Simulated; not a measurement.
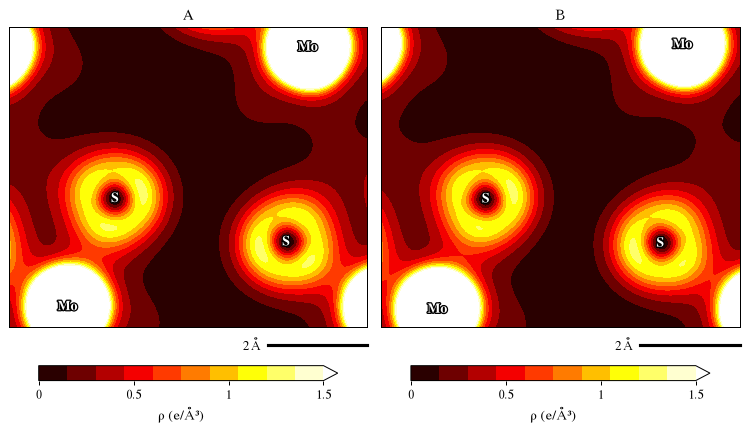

MoS₂. The valence pseudo-density of two cells that differ in size, on the (101̄) plane of each (indices in the axes of the calculation cell), at one length scale and on one colour scale: B has 18.4 Å³ an atom and A 17.4.

Level of theory: Kohn-Sham DFT of a periodic cell, r2SCAN, built-in PAW.

Core electrons are frozen (PAW), and the valence fields are smoothed inside the atomic spheres.

The larger cell:

```yaml
crystal:
  lattice:
    - [3.20158, 0.00000, 0.00000]
    - [-1.60079, 0.92422, 6.23093]
    - [1.60079, -2.77265, 0.00000]
  atoms:
    - { symbol: Mo, position: [0.00000, 0.00000, 0.00000] }
    - { symbol: S, position: [0.41700, 0.25100, 0.41700] }
    - { symbol: S, position: [0.25000, 0.75000, 0.25000] }
```

The smaller cell: a = 3.139 Å, b = 6.372 Å, c = 3.139 Å, α = 104.26°, β = 60.00°, γ = 104.26°.

> What does the compression do to the bonding and the properties?

From the larger cell to the smaller, the shortest Mo–S contact goes from 2.42 to 2.37 Å, and the density at its midpoint from 0.6 to 0.65 e/Å³; the pressure goes from −1.9 to 8 GPa.

Cost: of two timed runs behind this (r2SCAN single point; inputs of 3 atoms), the shorter took 24 s of wall time and the longer 25 s, on 2 threads of AMD EPYC (Zen 3). Launch command: `dft run input.yaml --threads 2 --pin off --max-ram 5632MiB --backend cpu --events-out ev --progress --plain --runs-dir out`. The hosts were shared, and the program was a development build.
